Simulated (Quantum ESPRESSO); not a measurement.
# Electronic-structure run, with input and output: MgBr$_{2}$ (part 1 of 2)

MgBr$_{2}$ (P-3m1, 3 atoms in the cell), computed with Kohn-Sham DFT of a periodic cell, r2SCAN, SG15 PBE 1.2 (Quantum ESPRESSO 7.5).

The structure derives from an entry of the Crystallography Open Database. The run did not end well.

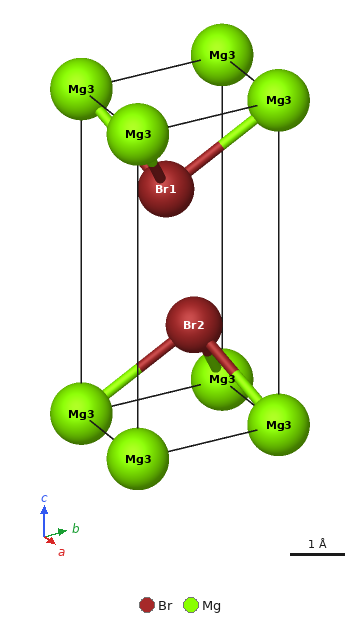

Fig. 1: The structure as given in the input (ball-and-stick view of the cell of the calculation, seen slightly off an axis; atoms are numbered from 1 in the order of the input).

**Input**
```
&CONTROL
  calculation = 'scf'
  prefix = 'pwscf'
  outdir = './tmp'
  pseudo_dir = './pseudo'
  tprnfor = .true.
  tstress = .true.
  disk_io = 'low'
/
&SYSTEM
  ibrav = 0
  celldm(1) = 8
  nat = 3
  ntyp = 2
  ecutwfc = 70
  nbnd = 19
  input_dft = 'r2scan'
  occupations = 'smearing'
  smearing = 'fd'
  degauss = 0.00367493
  nosym = .true.
/
&ELECTRONS
  conv_thr = 1d-08
  electron_maxstep = 120
  mixing_beta = 0.5
/
ATOMIC_SPECIES
Br    79.9040 Br_ONCV_PBE-1.2.upf
Mg    24.3050 Mg_ONCV_PBE-1.2.upf
CELL_PARAMETERS alat
  0.8999820668530   0.0000000000000   0.0000000000000
 -0.4499910334265   0.7794073328407   0.0000000000000
  0.0000000000000   0.0000000000000   1.4787106925197
ATOMIC_POSITIONS crystal
Br     0.6666666667    0.3333333333    0.7500000000
Br     0.3333333333    0.6666666667    0.2500000000
Mg     0.0000000000    0.0000000000    0.0000000000
K_POINTS automatic
6 6 4 0 0 0
```

**File bands.in**
```
&CONTROL
  calculation = 'bands'
  prefix = 'pwscf'
  outdir = './tmp'
  pseudo_dir = './pseudo'
  disk_io = 'low'
  verbosity = 'high'
/
&SYSTEM
  ibrav = 0
  celldm(1) = 8
  nat = 3
  ntyp = 2
  ecutwfc = 70
  nbnd = 19
  input_dft = 'r2scan'
  occupations = 'smearing'
  smearing = 'fd'
  degauss = 0.00367493
  nosym = .true.
/
&ELECTRONS
  conv_thr = 1d-08
  electron_maxstep = 120
  mixing_beta = 0.5
  diago_full_acc = .true.
  startingwfc = 'random'
/
ATOMIC_SPECIES
Br    79.9040 Br_ONCV_PBE-1.2.upf
Mg    24.3050 Mg_ONCV_PBE-1.2.upf
CELL_PARAMETERS alat
  0.8999820668530   0.0000000000000   0.0000000000000
 -0.4499910334265   0.7794073328407   0.0000000000000
  0.0000000000000   0.0000000000000   1.4787106925197
ATOMIC_POSITIONS crystal
Br     0.6666666667    0.3333333333    0.7500000000
Br     0.3333333333    0.6666666667    0.2500000000
Mg     0.0000000000    0.0000000000    0.0000000000
K_POINTS crystal
60
 0.0000000000  0.0000000000  0.0000000000 1
 0.0625000000  0.0000000000  0.0000000000 1
 0.1250000000  0.0000000000  0.0000000000 1
 0.1875000000  0.0000000000  0.0000000000 1
 0.2500000000  0.0000000000  0.0000000000 1
 0.3125000000  0.0000000000  0.0000000000 1
 0.3750000000  0.0000000000  0.0000000000 1
 0.4375000000  0.0000000000  0.0000000000 1
 0.5000000000  0.0000000000  0.0000000000 1
 0.4583333333  0.0833333333  0.0000000000 1
 0.4166666667  0.1666666667  0.0000000000 1
 0.3750000000  0.2500000000  0.0000000000 1
 0.3333333333  0.3333333333  0.0000000000 1
 0.2962962963  0.2962962963  0.0000000000 1
 0.2592592593  0.2592592593  0.0000000000 1
 0.2222222222  0.2222222222  0.0000000000 1
 0.1851851852  0.1851851852  0.0000000000 1
 0.1481481481  0.1481481481  0.0000000000 1
 0.1111111111  0.1111111111  0.0000000000 1
 0.0740740741  0.0740740741  0.0000000000 1
 0.0370370370  0.0370370370  0.0000000000 1
 0.0000000000  0.0000000000  0.0000000000 1
 0.0000000000  0.0000000000  0.1250000000 1
 0.0000000000  0.0000000000  0.2500000000 1
 0.0000000000  0.0000000000  0.3750000000 1
 0.0000000000  0.0000000000  0.5000000000 1
 0.0625000000  0.0000000000  0.5000000000 1
 0.1250000000  0.0000000000  0.5000000000 1
 0.1875000000  0.0000000000  0.5000000000 1
 0.2500000000  0.0000000000  0.5000000000 1
 0.3125000000  0.0000000000  0.5000000000 1
 0.3750000000  0.0000000000  0.5000000000 1
 0.4375000000  0.0000000000  0.5000000000 1
 0.5000000000  0.0000000000  0.5000000000 1
 0.4666666667  0.0666666667  0.5000000000 1
 0.4333333333  0.1333333333  0.5000000000 1
 0.4000000000  0.2000000000  0.5000000000 1
 0.3666666667  0.2666666667  0.5000000000 1
 0.3333333333  0.3333333333  0.5000000000 1
 0.3030303030  0.3030303030  0.5000000000 1
 0.2727272727  0.2727272727  0.5000000000 1
 0.2424242424  0.2424242424  0.5000000000 1
 0.2121212121  0.2121212121  0.5000000000 1
 0.1818181818  0.1818181818  0.5000000000 1
 0.1515151515  0.1515151515  0.5000000000 1
 0.1212121212  0.1212121212  0.5000000000 1
 0.0909090909  0.0909090909  0.5000000000 1
 0.0606060606  0.0606060606  0.5000000000 1
 0.0303030303  0.0303030303  0.5000000000 1
 0.0000000000  0.0000000000  0.5000000000 1
 0.5000000000  0.0000000000  0.5000000000 1
 0.5000000000  0.0000000000  0.3750000000 1
 0.5000000000  0.0000000000  0.2500000000 1
 0.5000000000  0.0000000000  0.1250000000 1
 0.5000000000  0.0000000000  0.0000000000 1
 0.3333333333  0.3333333333  0.0000000000 1
 0.3333333333  0.3333333333  0.1250000000 1
 0.3333333333  0.3333333333  0.2500000000 1
 0.3333333333  0.3333333333  0.3750000000 1
 0.3333333333  0.3333333333  0.5000000000 1
```

Hardware: 2 threads of AMD EPYC (Zen 3), 64 GiB of memory available, shared host.

Command:
```bash
OMP_NUM_THREADS=1 mpirun -n 2 pw.x -nk 2 -in pw.in > pw.out
OMP_NUM_THREADS=1 mpirun -n 2 pw.x -nk 2 -in bands.in > bands.out
```

**What the program printed**
```
This program is part of the open-source Quantum ESPRESSO suite
     for quantum simulation of materials; please cite
         "P. Giannozzi et al., J. Phys.:Condens. Matter 21 395502 (2009);
         "P. Giannozzi et al., J. Phys.:Condens. Matter 29 465901 (2017);
         "P. Giannozzi et al., J. Chem. Phys. 152 154105 (2020);
          URL
     in publications or presentations arising from this work. More details at

     IMPORTANT: XC functional enforced from input :
     Exchange-correlation= R2SCAN
                           (   0   0   0   0   0 497 498)
     Any further DFT definition will be discarded
     Please, verify this is what you really want

     K-points division:     npool     =       2
     Subspace diagonalization in iterative solution of the eigenvalue problem:
     a serial algorithm will be used

     G-vector sticks info
     --------------------
     sticks:   dense  smooth     PW     G-vecs:    dense   smooth      PW
     Sum        1003    1003    313                42021    42021    7223

     Using Slab Decomposition

     bravais-lattice index     =            0
     lattice parameter (alat)  =       8.0000  a.u.
     unit-cell volume          =     531.0697 (a.u.)^3
     number of atoms/cell      =            3
     number of atomic types    =            2
     number of electrons       =        24.00
     number of Kohn-Sham states=           19
     kinetic-energy cutoff     =      70.0000  Ry
     charge density cutoff     =     280.0000  Ry
     scf convergence threshold =      1.0E-08
     mixing beta               =       0.5000
     number of iterations used =            8  plain     mixing
     Exchange-correlation= R2SCAN
                           (   0   0   0   0   0 497 498)

     celldm(1)=   8.000000  celldm(2)=   0.000000  celldm(3)=   0.000000
     celldm(4)=   0.000000  celldm(5)=   0.000000  celldm(6)=   0.000000

     crystal axes: (cart. coord. in units of alat)
               a(1) = (   0.899982   0.000000   0.000000 )
               a(2) = (  -0.449991   0.779407   0.000000 )
               a(3) = (   0.000000   0.000000   1.478711 )

     reciprocal axes: (cart. coord. in units 2 pi/alat)
               b(1) = (  1.111133  0.641513 -0.000000 )
               b(2) = (  0.000000  1.283026  0.000000 )
               b(3) = (  0.000000 -0.000000  0.676265 )

     PseudoPot. # 1 for Br read from file:
     Br_ONCV_PBE-1.2.upf
     Pseudo is Norm-conserving, Zval =  7.0
     Generated using ONCVPSP code by D. R. Hamann
     Using radial grid of  602 points,  6 beta functions with:
                l(1) =   0
                l(2) =   0
                l(3) =   1
                l(4) =   1
                l(5) =   2
                l(6) =   2

     PseudoPot. # 2 for Mg read from file:
     Mg_ONCV_PBE-1.2.upf
     Pseudo is Norm-conserving, Zval = 10.0
     Generated using ONCVPSP code by D. R. Hamann
     Using radial grid of  602 points,  4 beta functions with:
                l(1) =   0
                l(2) =   0
                l(3) =   1
                l(4) =   1

     atomic species   valence    mass     pseudopotential
     Br                7.00    79.90400     Br( 1.00)
     Mg               10.00    24.30500     Mg( 1.00)

     No symmetry found

   Cartesian axes

     site n.     atom                  positions (alat units)
         1        Br     tau(   1) = (   0.4499910   0.2598024   1.1090330  )
         2        Br     tau(   2) = (  -0.0000000   0.5196049   0.3696777  )
         3        Mg     tau(   3) = (   0.0000000   0.0000000   0.0000000  )

     number of k points=    76  Fermi-Dirac smearing, width (Ry)=  0.0037
                       cart. coord. in units 2pi/alat
        k(    1) = (   0.0000000   0.0000000   0.0000000), wk =   0.0138889
        k(    2) = (   0.0000000   0.0000000   0.1690662), wk =   0.0277778
        k(    3) = (   0.0000000   0.0000000  -0.3381324), wk =   0.0138889
        k(    4) = (   0.0000000   0.2138377   0.0000000), wk =   0.0277778
        k(    5) = (   0.0000000   0.2138377   0.1690662), wk =   0.0277778
        k(    6) = (   0.0000000   0.2138377  -0.3381324), wk =   0.0277778
        k(    7) = (   0.0000000   0.2138377  -0.1690662), wk =   0.0277778
        k(    8) = (   0.0000000   0.4276754   0.0000000), wk =   0.0277778
        k(    9) = (   0.0000000   0.4276754   0.1690662), wk =   0.0277778
        k(   10) = (   0.0000000   0.4276754  -0.3381324), wk =   0.0277778
        k(   11) = (   0.0000000   0.4276754  -0.1690662), wk =   0.0277778
        k(   12) = (   0.0000000  -0.6415131   0.0000000), wk =   0.0138889
        k(   13) = (   0.0000000  -0.6415131   0.1690662), wk =   0.0277778
        k(   14) = (   0.0000000  -0.6415131  -0.3381324), wk =   0.0138889
        k(   15) = (   0.1851889   0.1069188   0.0000000), wk =   0.0277778
        k(   16) = (   0.1851889   0.1069188   0.1690662), wk =   0.0277778
        k(   17) = (   0.1851889   0.1069188  -0.3381324), wk =   0.0277778
        k(   18) = (   0.1851889   0.1069188  -0.1690662), wk =   0.0277778
        k(   19) = (   0.1851889   0.3207565   0.0000000), wk =   0.0277778
        k(   20) = (   0.1851889   0.3207565   0.1690662), wk =   0.0277778
        k(   21) = (   0.1851889   0.3207565  -0.3381324), wk =   0.0277778
        k(   22) = (   0.1851889   0.3207565  -0.1690662), wk =   0.0277778
        k(   23) = (   0.1851889   0.5345942   0.0000000), wk =   0.0277778
        k(   24) = (   0.1851889   0.5345942   0.1690662), wk =   0.0277778
        k(   25) = (   0.1851889   0.5345942  -0.3381324), wk =   0.0277778
        k(   26) = (   0.1851889   0.5345942  -0.1690662), wk =   0.0277778
        k(   27) = (   0.1851889  -0.5345942   0.0000000), wk =   0.0277778
        k(   28) = (   0.1851889  -0.5345942   0.1690662), wk =   0.0277778
        k(   29) = (   0.1851889  -0.5345942  -0.3381324), wk =   0.0277778
        k(   30) = (   0.1851889  -0.5345942  -0.1690662), wk =   0.0277778
        k(   31) = (   0.1851889  -0.3207565   0.0000000), wk =   0.0277778
        k(   32) = (   0.1851889  -0.3207565   0.1690662), wk =   0.0277778
        k(   33) = (   0.1851889  -0.3207565  -0.3381324), wk =   0.0277778
        k(   34) = (   0.1851889  -0.3207565  -0.1690662), wk =   0.0277778
        k(   35) = (   0.1851889  -0.1069188   0.0000000), wk =   0.0277778
        k(   36) = (   0.1851889  -0.1069188   0.1690662), wk =   0.0277778
        k(   37) = (   0.1851889  -0.1069188  -0.3381324), wk =   0.0277778
        k(   38) = (   0.1851889  -0.1069188  -0.1690662), wk =   0.0277778
        k(   39) = (   0.3703778   0.2138377   0.0000000), wk =   0.0277778
        k(   40) = (   0.3703778   0.2138377   0.1690662), wk =   0.0277778
        k(   41) = (   0.3703778   0.2138377  -0.3381324), wk =   0.0277778
        k(   42) = (   0.3703778   0.2138377  -0.1690662), wk =   0.0277778
        k(   43) = (   0.3703778   0.4276754   0.0000000), wk =   0.0277778
        k(   44) = (   0.3703778   0.4276754   0.1690662), wk =   0.0277778
        k(   45) = (   0.3703778   0.4276754  -0.3381324), wk =   0.0277778
        k(   46) = (   0.3703778   0.4276754  -0.1690662), wk =   0.0277778
        k(   47) = (   0.3703778   0.6415131   0.0000000), wk =   0.0277778
        k(   48) = (   0.3703778   0.6415131   0.1690662), wk =   0.0277778
        k(   49) = (   0.3703778   0.6415131  -0.3381324), wk =   0.0277778
        k(   50) = (   0.3703778   0.6415131  -0.1690662), wk =   0.0277778
        k(   51) = (   0.3703778  -0.4276754   0.0000000), wk =   0.0277778
        k(   52) = (   0.3703778  -0.4276754   0.1690662), wk =   0.0277778
        k(   53) = (   0.3703778  -0.4276754  -0.3381324), wk =   0.0277778
        k(   54) = (   0.3703778  -0.4276754  -0.1690662), wk =   0.0277778
        k(   55) = (   0.3703778  -0.2138377   0.0000000), wk =   0.0277778
        k(   56) = (   0.3703778  -0.2138377   0.1690662), wk =   0.0277778
        k(   57) = (   0.3703778  -0.2138377  -0.3381324), wk =   0.0277778
        k(   58) = (   0.3703778  -0.2138377  -0.1690662), wk =   0.0277778
        k(   59) = (   0.3703778   0.0000000   0.0000000), wk =   0.0277778
        k(   60) = (   0.3703778   0.0000000   0.1690662), wk =   0.0277778
        k(   61) = (   0.3703778   0.0000000  -0.3381324), wk =   0.0277778
        k(   62) = (   0.3703778   0.0000000  -0.1690662), wk =   0.0277778
        k(   63) = (  -0.5555666  -0.3207565   0.0000000), wk =   0.0138889
        k(   64) = (  -0.5555666  -0.3207565   0.1690662), wk =   0.0277778
        k(   65) = (  -0.5555666  -0.3207565  -0.3381324), wk =   0.0138889
        k(   66) = (  -0.5555666  -0.1069188   0.0000000), wk =   0.0277778
        k(   67) = (  -0.5555666  -0.1069188   0.1690662), wk =   0.0277778
        k(   68) = (  -0.5555666  -0.1069188  -0.3381324), wk =   0.0277778
        k(   69) = (  -0.5555666  -0.1069188  -0.1690662), wk =   0.0277778
        k(   70) = (  -0.5555666   0.1069188   0.0000000), wk =   0.0277778
        k(   71) = (  -0.5555666   0.1069188   0.1690662), wk =   0.0277778
        k(   72) = (  -0.5555666   0.1069188  -0.3381324), wk =   0.0277778
        k(   73) = (  -0.5555666   0.1069188  -0.1690662), wk =   0.0277778
        k(   74) = (  -0.5555666  -0.9622696   0.0000000), wk =   0.0138889
        k(   75) = (  -0.5555666  -0.9622696   0.1690662), wk =   0.0277778
        k(   76) = (  -0.5555666  -0.9622696  -0.3381324), wk =   0.0138889

     Dense  grid:    42021 G-vectors     FFT dimensions: (  40,  40,  64)

     WARNING: libxc functional with ID  497 depends
      on external parameters: check the user_guide of
      QE if you need to modify them or to check their
      default values.

     WARNING: libxc functional with ID  498 depends
      on external parameters: check the user_guide of
      QE if you need to modify them or to check their
      default values.

     Initial potential from superposition of free atoms

     starting charge      23.9149, renormalised to      24.0000
     Starting wfcs are random

     Self-consistent Calculation

     iteration #  1     ecut=    70.00 Ry     beta= 0.50
     Davidson diagonalization with overlap
     ethr =  1.00E-02,  avg # of iterations = 10.4

     total energy              =    -163.00290706 Ry
     estimated scf accuracy    <      24.42349204 Ry

     iteration #  2     ecut=    70.00 Ry     beta= 0.50
     Davidson diagonalization with overlap
     ethr =  1.00E-02,  avg # of iterations =  1.0

     total energy              =    -163.09235918 Ry
     estimated scf accuracy    <       5.41932668 Ry

     iteration #  3     ecut=    70.00 Ry     beta= 0.50
     Davidson diagonalization with overlap
     ethr =  1.00E-02,  avg # of iterations =  1.0

     total energy              =    -163.10468900 Ry
     estimated scf accuracy    <       0.02518500 Ry

     iteration #  4     ecut=    70.00 Ry     beta= 0.50
     Davidson diagonalization with overlap
     ethr =  1.05E-04,  avg # of iterations =  7.8

     total energy              =    -163.11316641 Ry
     estimated scf accuracy    <       0.01438994 Ry

     iteration #  5     ecut=    70.00 Ry     beta= 0.50
     Davidson diagonalization with overlap
     ethr =  6.00E-05,  avg # of iterations =  1.8

     total energy              =    -163.11357353 Ry
     estimated scf accuracy    <       0.00417604 Ry

     iteration #  6     ecut=    70.00 Ry     beta= 0.50
     Davidson diagonalization with overlap
     ethr =  1.74E-05,  avg # of iterations =  3.7

     total energy              =    -163.11390191 Ry
     estimated scf accuracy    <       0.00190594 Ry

     iteration #  7     ecut=    70.00 Ry     beta= 0.50
     Davidson diagonalization with overlap
     ethr =  7.94E-06,  avg # of iterations =  3.0

     total energy              =    -163.11402398 Ry
     estimated scf accuracy    <       0.00070641 Ry

     iteration #  8     ecut=    70.00 Ry     beta= 0.50
     Davidson diagonalization with overlap
     ethr =  2.94E-06,  avg # of iterations =  3.4

     total energy              =    -163.11403500 Ry
     estimated scf accuracy    <       0.00017942 Ry

     iteration #  9     ecut=    70.00 Ry     beta= 0.50
     Davidson diagonalization with overlap
     ethr =  7.48E-07,  avg # of iterations =  1.8

     total energy              =    -163.11405614 Ry
     estimated scf accuracy    <       0.00050301 Ry

     iteration # 10     ecut=    70.00 Ry     beta= 0.50
     Davidson diagonalization with overlap
     ethr =  7.48E-07,  avg # of iterations =  1.6

     total energy              =    -163.11406532 Ry
     estimated scf accuracy    <       0.00000861 Ry

     iteration # 11     ecut=    70.00 Ry     beta= 0.50
     Davidson diagonalization with overlap
     ethr =  3.59E-08,  avg # of iterations =  4.4

     total energy              =    -163.11406933 Ry
     estimated scf accuracy    <       0.00000626 Ry

     iteration # 12     ecut=    70.00 Ry     beta= 0.50
     Davidson diagonalization with overlap
     ethr =  2.61E-08,  avg # of iterations =  1.1

     total energy              =    -163.11406962 Ry
     estimated scf accuracy    <       0.00000043 Ry

     iteration # 13     ecut=    70.00 Ry     beta= 0.50
     Davidson diagonalization with overlap
     ethr =  1.78E-09,  avg # of iterations =  3.5

     total energy              =    -163.11406997 Ry
     estimated scf accuracy    <       0.00000092 Ry

     iteration # 14     ecut=    70.00 Ry     beta= 0.50
     Davidson diagonalization with overlap
     ethr =  1.78E-09,  avg # of iterations =  3.9

     total energy              =    -163.11407002 Ry
     estimated scf accuracy    <       0.00001859 Ry

     iteration # 15     ecut=    70.00 Ry     beta= 0.50
     Davidson diagonalization with overlap
     ethr =  1.78E-09,  avg # of iterations =  1.1

     total energy              =    -163.11407001 Ry
     estimated scf accuracy    <       0.00000585 Ry

     iteration # 16     ecut=    70.00 Ry     beta= 0.50
     Davidson diagonalization with overlap
     ethr =  1.78E-09,  avg # of iterations =  1.0

     total energy              =    -163.11406998 Ry
     estimated scf accuracy    <       0.00000349 Ry

     iteration # 17     ecut=    70.00 Ry     beta= 0.50
     Davidson diagonalization with overlap
     ethr =  1.78E-09,  avg # of iterations =  1.0

     total energy              =    -163.11406988 Ry
     estimated scf accuracy    <       0.00000170 Ry

     iteration # 18     ecut=    70.00 Ry     beta= 0.50
     Davidson diagonalization with overlap
     ethr =  1.78E-09,  avg # of iterations =  1.0

     total energy              =    -163.11406995 Ry
     estimated scf accuracy    <       0.00000018 Ry

     iteration # 19     ecut=    70.00 Ry     beta= 0.50
     Davidson diagonalization with overlap
     ethr =  7.59E-10,  avg # of iterations =  1.0

     End of self-consistent calculation

          k = 0.0000 0.0000 0.0000 (  5275 PWs)   bands (ev):

   -74.9116 -39.6358 -39.6358 -39.6279 -11.7524 -11.0943  -0.8661   2.2187
     2.2187   2.6277   2.6277   2.6827   7.6624   9.3899  12.5351  12.5351
    12.9673  13.7350  13.7350

          k = 0.0000 0.0000 0.1691 (  5270 PWs)   bands (ev):

   -74.9115 -39.6358 -39.6358 -39.6279 -11.6804 -11.1844  -0.5221   2.0237
     2.2646   2.2646   2.5787   2.5787   8.3006   9.4338  12.4115  12.4115
    12.8909  13.4811  13.4812

          k = 0.0000 0.0000-0.3381 (  5288 PWs)   bands (ev):

   -74.9116 -39.6358 -39.6358 -39.6279 -11.5649 -11.3178   0.0664   1.1791
     2.3334   2.3334   2.5069   2.5069   9.0322   9.3799  12.3220  12.3220
    12.8573  13.2560  13.2573

          k = 0.0000 0.2138 0.0000 (  5275 PWs)   bands (ev):

   -74.9115 -39.6366 -39.6360 -39.6278 -11.6172 -11.0306  -0.6419   1.3400
     1.7866   1.9686   2.5440   2.5742   8.6935  10.2768  11.4003  12.4989
    12.8766  13.4344  14.2375

          k = 0.0000 0.2138 0.1691 (  5262 PWs)   bands (ev):
```

The r2SCAN band structure behind this (3 atoms in its input) was stopped at its time limit after 8.4 min of wall time on 2 MPI ranks of AMD EPYC 7R43 (Zen 3). The machine was shared with other jobs.
